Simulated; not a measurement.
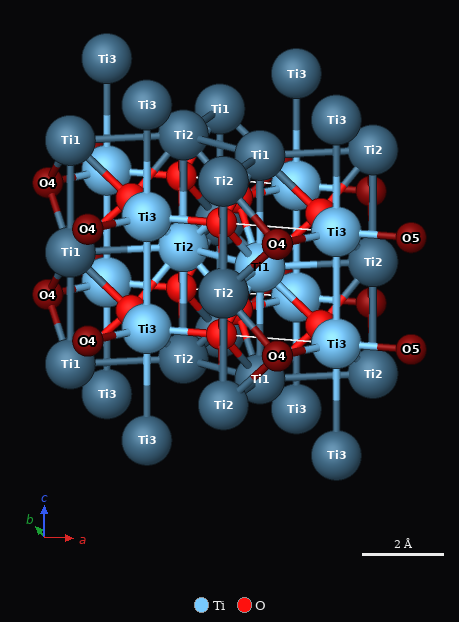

Fig. 1: The input geometry of run A (ball-and-stick view of the cell of the calculation, seen slightly off an axis; neighbours outside the cell are drawn fainter; atoms are numbered from 1 in the order of the input).

## TiO: a changed input and its effect

System: TiO (P-62m, 6 atoms in the cell).
Method of run A: DFT PBE, scalar-relativistic, plane waves, PAW, spin-polarised.

The structure derives from a Materials Project entry. Text and figures count atoms from 1; the logs count them from 0 in places.

### Input, run A
```yaml
crystal:
  lattice:
    - [4.989087772, 0.0, 0.0]
    - [-2.494543886, 4.3206767523, 0.0]
    - [0.0, 0.0, 2.87331344]
  atoms:
    - { symbol: Ti, position: [0.66666667, 0.33333333, 0.5], spin: 1.0 }
    - { symbol: Ti, position: [0.33333333, 0.66666667, 0.5], spin: 1.0 }
    - { symbol: Ti, position: [0.0, 0.0, 0.0], spin: 1.0 }
    - { symbol: O, position: [0.60555924, 0.60555924, 0.0] }
    - { symbol: O, position: [0.39444076, 0.0, 0.0] }
    - { symbol: O, position: [0.0, 0.39444076, 0.0] }
basis:
  ecutwfc: 420
kpoints:
  mp_grid: { grid: [6, 6, 6] }
hamiltonian:
  xc: pbe
scf:
  occupations: { method: gaussian, width: 0.1 }
output:
  forces: true
  stress: true
  eigenvalues: true
  populations: true
magnetization:
  spin_polarized: true
```

Command:
```bash
dft run input.yaml --threads 1 --pin off --max-ram 2560MiB --backend cpu --events-out ev --progress --plain --runs-dir out
```

Hardware: 1 thread of Intel Xeon @ 2.70GHz, 189 GiB of memory available, shared host.

### Output, shortened to warnings, some set-up lines, iterations and results (run A)
```
WARN: the starting moments were not kept: the SCF closed with an absolute magnetisation of 4.0e-6 μB, where they sum to 3 μB in size (3 sites). That is at most 0.1 of that sum. Measured as dr2_m measures the in/out step, that magnetisation stands 2.8e-12 eV from none, at or under the dr2_threshold of 1.0e-7 eV: it is no larger than a step whose dr2_m would equal this threshold. The system may …
Basis set: ecut = 420 eV, 1251 PW (Γ), exchange–correlation on 72×72×40 points (8 copies of the dense FFT grid, shifted against one another)
Symmetry: 12 space group operations
k-points: 28 of 216 (time reversal used)
Initial density: superposition of atomic densities (chi_scale 0.1, normalization cell, long waves kept (reshape's long-wave potential 0.02 eV rms))
[...]
SCF iter   1: F=—  HF=-9208.079280 eV  |F-HF|=—  |Δ(HF+E_count)|=         —  Δρ=7.07e-2 (↑4.81e-2 ↓7.07e-2)  dr2=4.01e0  dr2_m=1.25e0  M=0.040 μB ∫|m|=0.386 μB  β_m=0.30  …
SCF iter   2: F=—  HF=-9209.024648 eV  |F-HF|=—  |Δ(HF+E_count)|=   9.45e-1  Δρ=4.54e-2 (↑3.36e-2 ↓4.54e-2)  dr2=1.56e0  dr2_m=6.49e-1  M=0.037 μB ∫|m|=0.293 μB  β_m=0.56  …
SCF iter   3: F=—  HF=-9209.223301 eV  |F-HF|=—  |Δ(HF+E_count)|=   1.99e-1  Δρ=1.19e-2 (↑9.05e-3 ↓1.19e-2)  dr2=1.99e-1  dr2_m=2.93e-2  M=0.013 μB ∫|m|=0.112 μB  β_m=0.64  …
SCF iter   4: F=—  HF=-9209.236483 eV  |F-HF|=—  |Δ(HF+E_count)|=   1.32e-2  Δρ=3.92e-3 (↑3.92e-3 ↓3.23e-3)  dr2=3.37e-2  dr2_m=6.99e-4  M=0.000 μB ∫|m|=0.029 μB  β_m=0.82  …
SCF iter   5: F=—  HF=-9209.249703 eV  |F-HF|=—  |Δ(HF+E_count)|=   1.32e-2  Δρ=9.88e-4 (↑9.79e-4 ↓9.88e-4)  dr2=2.81e-3  dr2_m=2.04e-5  M=0.000 μB ∫|m|=0.006 μB  β_m=0.91  …
SCF iter   6: F=—  HF=-9209.249674 eV  |F-HF|=—  |Δ(HF+E_count)|=   2.85e-5  Δρ=7.78e-4 (↑7.78e-4 ↓7.55e-4)  dr2=2.36e-3  dr2_m=2.10e-7  M=0.000 μB ∫|m|=0.001 μB  β_m=0.95  …
SCF iter   7: F=—  HF=-9209.250193 eV  |F-HF|=—  |Δ(HF+E_count)|=   5.18e-4  Δρ=2.79e-4 (↑2.79e-4 ↓2.60e-4)  dr2=3.95e-4  dr2_m=1.21e-6  M=0.000 μB ∫|m|=0.000 μB  β_m=0.98  …
SCF iter   8: F=—  HF=-9209.250154 eV  |F-HF|=—  |Δ(HF+E_count)|=   3.86e-5  Δρ=4.26e-5 (↑4.26e-5 ↓4.18e-5)  dr2=4.84e-6  dr2_m=1.06e-7  M=-0.000 μB ∫|m|=0.000 μB  β_m=0.99  …
SCF iter   9: F=—  HF=-9209.250160 eV  |F-HF|=—  |Δ(HF+E_count)|=   6.16e-6  Δρ=1.68e-5 (↑1.68e-5 ↓1.32e-5)  dr2=4.28e-7  dr2_m=9.76e-9  M=-0.000 μB ∫|m|=0.000 μB  β_m=0.93  …
SCF iter  10: F=—  HF=-9209.250160 eV  |F-HF|=—  |Δ(HF+E_count)|=   6.63e-8  Δρ=8.49e-6 (↑7.68e-6 ↓8.49e-6)  dr2=1.92e-7  dr2_m=6.55e-10  M=-0.000 μB ∫|m|=0.000 μB  β_m=0.87  …
SCF iter  11: F=—  HF=-9209.250160 eV  |F-HF|=—  |Δ(HF+E_count)|=   4.07e-9  Δρ=1.61e-6 (↑1.56e-6 ↓1.61e-6)  dr2=5.94e-9  dr2_m=3.06e-11  M=-0.000 μB ∫|m|=0.000 μB  β_m=0.90  …
SCF iter  12: F=-9209.250160 eV  HF=-9209.250160 eV  |F-HF|=1.85e-9  |Δ(HF+E_count)|=  6.64e-10  Δρ=7.59e-7 (↑7.14e-7 ↓7.59e-7)  dr2=2.36e-9  dr2_m=1.02e-11  M=0.000 μB …
SCF 1 converged in 12 iterations: F = -9209.250160 eV  dr2 = 2.36e-9
WARN: the starting moments were not kept: the SCF closed with an absolute magnetisation of 4.0e-6 μB, where they sum to 3 μB in size (3 sites). That is at most 0.1 of that sum. Measured as dr2_m measures the in/out step, that magnetisation stands 2.8e-12 eV from none, at or under the dr2_threshold …
SCF converged after 12 iterations
Magnetization: 0.0000 μB (27.0000 up, 27.0000 down)
Absolute magnetization: 0.0000 μB (∫|ρ↑−ρ↓|, with the PAW one-centre terms)
Spin contamination: 0.0000 ħ² per cell (⟨S²⟩ above its minimum at these occupations)
Per-site moments (μB) at R_I (Å): [(-1.1714011010396368e-7, 0.8667985001749767), (-1.1714010996910546e-7, 0.8667985001749766), (1.1504216706570647e-6, 0.8117585736574755), (-3.950076911091201e-7, 0.8117585736574755), (-3.9500769107880935e-7, 0.8117585736574756), (-3.950076910698231e-7, …
Free energy (F): -9209.250160 eV
Harris-Foulkes:  -9209.250160 eV  (|F-HF|=1.85e-9)
Internal energy: -9209.246493 eV  (E = F + TS)
E sigma→0 (E₀):  -9209.248326 eV
Entropy (-TS):   -0.003667 eV (-0.611 meV/atom)
Fermi energy:    16.012835 eV
--- Per-component energies (eV) ---
  E_band       = -365.039850
  E_kinetic    = 1353.469966
  E_local      = -3007.672542  (includes V_loc(G=0)·N_el)
  E_nonlocal   = 166.105741
[...]
```

For run B the input was changed thus:
```diff
-    - { symbol: Ti, position: [0.66666667, 0.33333333, 0.5], spin: 1.0 }
-    - { symbol: Ti, position: [0.33333333, 0.66666667, 0.5], spin: 1.0 }
-    - { symbol: Ti, position: [0.0, 0.0, 0.0], spin: 1.0 }
+    - { symbol: Ti, position: [0.66666667, 0.33333333, 0.5] }
+    - { symbol: Ti, position: [0.33333333, 0.66666667, 0.5] }
+    - { symbol: Ti, position: [0.0, 0.0, 0.0] }
-  mp_grid: { grid: [6, 6, 6] }
+  mp_grid: { grid: [12, 12, 12] }
-magnetization:
-  spin_polarized: true
```

What does this change do to the results?

With the same functional and potentials, run B lies 0.25 meV per atom lower (other lines of the input change too). The SCF takes 7 iterations against 12. The irreducible k-points go from 28 to 133. The two runs start from different initial densities, which also moves the count.

### Output, shortened to warnings, some set-up lines, iterations and results (run B)
```
Basis set: ecut = 420 eV, 1251 PW (Γ), exchange–correlation on 72×72×40 points (8 copies of the dense FFT grid, shifted against one another)
Symmetry: 12 space group operations
k-points: 133 of 1728 (time reversal used)
Initial density: superposition of atomic densities (neutral atoms: chi_scale 0, normalization atom), corrected by the library's trained network
[...]
SCF iter   1: F=—  HF=-9209.251377 eV  |F-HF|=—  |Δ(HF+E_count)|=         —  Δρ=8.99e-3  dr2=4.02e-2  ethr=1.77e-3  ⟨swp⟩=4.4  Hψ=16929  notcnv=0
SCF iter   2: F=—  HF=-9209.250848 eV  |F-HF|=—  |Δ(HF+E_count)|=   5.29e-4  Δρ=4.68e-3  dr2=1.10e-2  ethr=7.44e-5  ⟨swp⟩=1.0  Hψ=5454  notcnv=0
SCF iter   3: F=—  HF=-9209.251774 eV  |F-HF|=—  |Δ(HF+E_count)|=   9.26e-4  Δρ=1.39e-3  dr2=1.33e-3  ethr=2.04e-5  ⟨swp⟩=1.3  Hψ=4341  notcnv=0
SCF iter   4: F=—  HF=-9209.251717 eV  |F-HF|=—  |Δ(HF+E_count)|=   5.66e-5  Δρ=3.12e-4  dr2=5.28e-5  ethr=2.46e-6  ⟨swp⟩=2.4  Hψ=6335  notcnv=0
SCF iter   5: F=—  HF=-9209.251637 eV  |F-HF|=—  |Δ(HF+E_count)|=   8.05e-5  Δρ=6.46e-5  dr2=2.32e-6  ethr=9.78e-8  ⟨swp⟩=2.2  Hψ=6096  notcnv=0  defer=2
SCF iter   6: F=—  HF=-9209.251637 eV  |F-HF|=—  |Δ(HF+E_count)|=   5.51e-7  Δρ=1.62e-5  dr2=1.58e-7  ethr=4.30e-9  ⟨swp⟩=2.6  Hψ=6837  notcnv=0  defer=12
SCF iter   7: F=-9209.251637 eV  HF=-9209.251637 eV  |F-HF|=1.53e-8  |Δ(HF+E_count)|=   1.20e-8  Δρ=5.84e-6  dr2=2.68e-8  ethr=1.85e-10  ⟨swp⟩=8.2  Hψ=16345  notcnv=0
SCF 1 converged in 7 iterations: F = -9209.251637 eV  dr2 = 2.68e-8
SCF converged after 7 iterations
Free energy (F): -9209.251637 eV
Harris-Foulkes:  -9209.251637 eV  (|F-HF|=1.53e-8)
Internal energy: -9209.248062 eV  (E = F + TS)
E sigma→0 (E₀):  -9209.249850 eV
Entropy (-TS):   -0.003576 eV (-0.596 meV/atom)
Fermi energy:    16.049500 eV
--- Per-component energies (eV) ---
  E_band       = -364.993871
  E_kinetic    = 1353.475482
  E_local      = -3007.745791  (includes V_loc(G=0)·N_el)
  E_nonlocal   = 166.120757
  E_hartree    = 1198.451147
  E_xc         = -518.069208
  E_vxc        = -654.486687  (∫ρ·V_xc dr)
  E_paw        = -3617.130058  (= ΣΔE_a)
  E_vpaw       = -619.264406  (= ΣTr[D̂ρ^β])
  E_aug_tail   = 0.007680  (compensation charges beyond the density's cutoff)
  E_ewald      = -4784.358070
  E_smearing   = -0.003576  (= −TS)
  E_closure    = -0.000000  (closes the sum)
  Σ components = -9209.251637   (vs F -9209.251637, Δ=0.00e0)
--- Forces (eV/Å), atoms counted from 1 ---
  atom   1  Ti     0.00000000     0.00000000     0.00000000
  atom   2  Ti     0.00000000    -0.00000000     0.00000000
  atom   3  Ti    -0.00000000    -0.00000000     0.00000000
  atom   4  O      0.00871085     0.01508763     0.00000000
  atom   5  O     -0.01742169     0.00000000     0.00000000
  atom   6  O      0.00871085    -0.01508763     0.00000000
  max |Σ_I F_I| component: 9.54e-17 eV/Å
--- Stress (GPa, compression-positive) ---
        2.996244      -0.000000       0.000000
       -0.000000       2.996244       0.000000
        0.000000       0.000000       1.609550
  P = ⅓ Tr σ = 2.5340 GPa (25.340 kbar)
--- Löwdin populations: 6 sites ---
  site symbol       q [e]
     0     Ti     11.2008
     1     Ti     11.2008
     2     Ti     11.3721
     3      O      6.6418
     4      O      6.6418
     5      O      6.6418
  spilling = 0.005571 (of n_electrons = 54.000000)
```

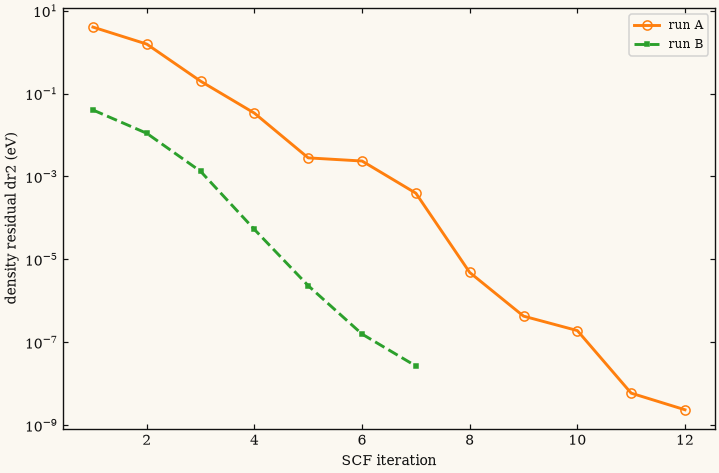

Fig. 2: Convergence of the two runs: density residual dr2 against the SCF iteration. Run A takes 12 iterations in all, and run B takes 7.

### The two runs side by side

| quantity | run A | run B |
| --- | --- | --- |
| outcome | converged | converged |
| free energy per atom (eV) | −1534.8750 | −1534.8753 |
| energy per atom, smearing taken to zero (eV) | −1534.8747 | −1534.8750 |
| gap on the mesh (eV) | 0.00 | 0.00 |
| net moment of the cell (μB) | 0.00 | – |
| absolute moment of the cell (μB) | 0.00 | – |
| pressure (GPa) | 2.54 | 2.53 |
| largest force (eV/Å) | 0.006 | 0.017 |
| SCF iterations | 12 | 7 |
| irreducible k-points | 28 | 133 |
| plane waves at Γ | 1251 | 1251 |
| wall time (shared host) | 18 s | 24 s |

For run A: Warnings: starting moments were lost or changed.
